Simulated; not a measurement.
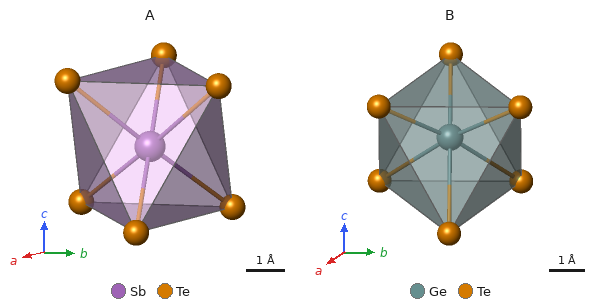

Coordination polyhedra in GeSbTe₃ (R3m). The shape measure S (0 to 100) is the computed least-squares distance from an ideal polyhedron; S = 0 means ideal. Origin: the geometry relaxed with the program, DFT PBE+D3(BJ), scalar-relativistic, plane waves, PAW.

**Name each polyhedron.**

A. SbTe6: a slightly distorted octahedron (coordination number 6, S = 0.43; next best trigonal prism, S = 15.2); mean bond 3.03 Å.
B. GeTe6: a slightly distorted octahedron (coordination number 6, S = 0.12; next best trigonal prism, S = 16.2); mean bond 2.94 Å.

Cost: the PBE+D3(BJ) cell relaxation behind this (5 atoms in its input) took 6.2 min of wall time on 2 threads of Arm Neoverse V2, with a peak memory of 1.1 GiB. The host was shared with other jobs. The program was a development build.
